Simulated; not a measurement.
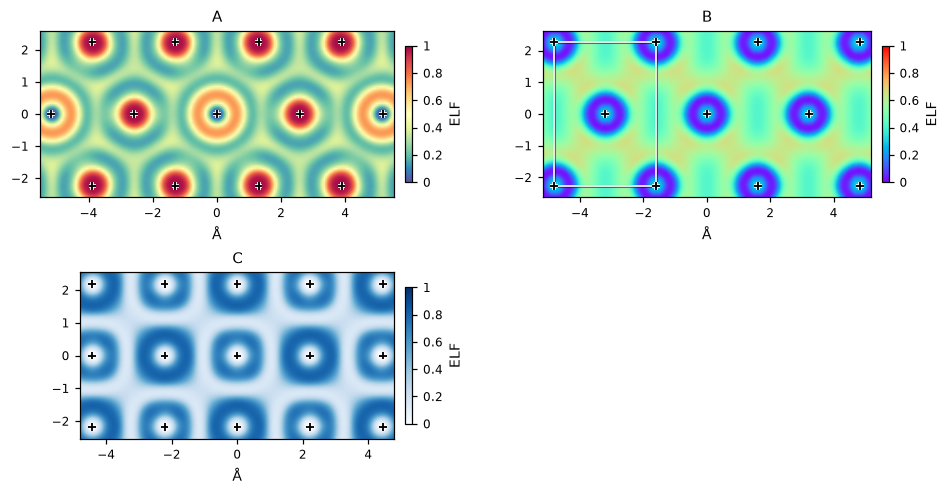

The electron localisation function of 3 systems, each on a plane through atoms (crosses mark nuclei in the plane).

All numbers below come from an electronic-structure code, DFT PBEsol, scalar-relativistic, plane waves, PAW.

System 1: Al, the (011) plane of the conventional cell. Space group Im-3m; a structure from a database of computed crystals, not necessarily the ambient phase; computed without spin polarisation.

```xyz
2
Lattice="3.2129 0.0000 0.0000 0.0000 3.2129 0.0000 0.0000 0.0000 3.2129" Properties=species:S:1:pos:R:3 pbc="T T T"
Al    0.0000    0.0000    0.0000
Al    1.6064    1.6064    1.6064
```

System 2: TaN, the (11̄0) plane of the conventional cell. Space group I4/mmm; changed on purpose from its base cell (strain +0.000 along x and y, +0.015 along z, atoms carried along); computed pressure about −5 GPa in this cell.

System 3: TaCo3, the (111) plane of the conventional cell. Space group Pm-3m; changed on purpose from its base cell (volume × 1.06); computed pressure about −14 GPa in this cell; computed without spin polarisation.

> Match each panel to its system.

Panel A is system 3, TaCo3: the plane holds Ta and Co. Ta–Co (2.59 Å): the ELF is about 0.25 at the midpoint: no localised pair shows between them. Panel B is system 1, Al: the plane holds Al. Al–Al (2.78 Å): the ELF peaks at about 0.65 between the atoms. Panel C is system 2, TaN: the plane holds Ta and N. Ta–N (2.19 Å): the ELF peaks at about 0.80 in the valence shell of N, 0.7 Å from its nucleus, and is about 0.15 at the midpoint (no shared electron pair shows on this line).

Timing: 3 timed runs behind this (PBEsol single point) needed 1.9 to 20 s of wall time each, on 1 to 2 threads of various Arm Neoverse processors. Launch command of the longest: `dft run input.yaml --threads 1 --pin off --max-ram 2560MiB --backend cpu --events-out ev --progress --plain --runs-dir out`. The hosts were shared, and the program was a development build.
